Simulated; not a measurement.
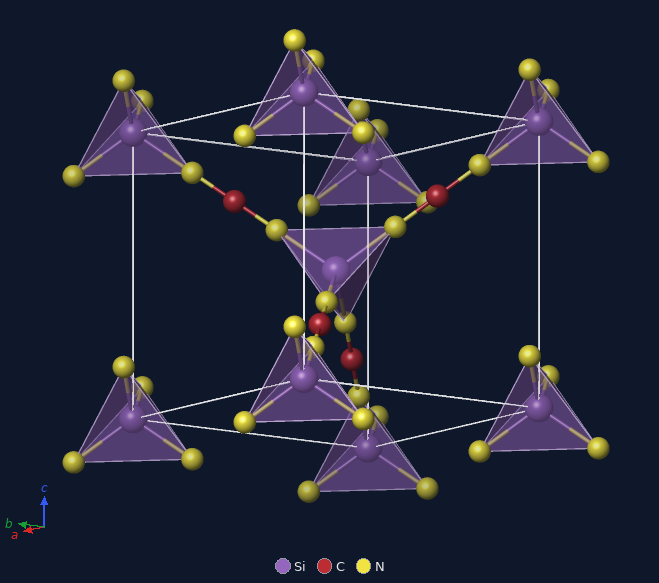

Structure drawing (polyhedral), viewed from a general direction. The edges of the conventional unit cell are marked. A few atoms beyond the faces are included.

SiC$_{2}$N$_{4}$, space group Pn-3m (No. 224), a = 6.71 Å, b = 6.71 Å, c = 6.71 Å, α = 90.00°, β = 90.00°, γ = 90.00°.

Results below were computed with DFT r2SCAN, scalar-relativistic, plane waves, PAW; the settings were cutoff 500 eV, a 4×4×4 k-point grid, Gaussian smearing of 0.02 eV, no spin polarisation.

Q: Classify it as metallic or gapped, with the value.

A: An insulator at this level, with a gap of 4.76 eV on the k-mesh (the true edges may lie between mesh points, so the gap can be somewhat smaller).

Its origin is a structure listed in the Materials Project. The cell was then strained or its atoms displaced on purpose. The atoms were relaxed in a fixed cell with DFT r2SCAN, scalar-relativistic, plane waves, PAW.

Time and hardware: the r2SCAN relaxation behind this (14 atoms in its input) took 42 s of wall time on 4 threads of Intel Xeon at 2.5 GHz (Skylake/Cascade Lake), with a peak memory of 1.3 GiB. The host was shared, and the program was a development build.
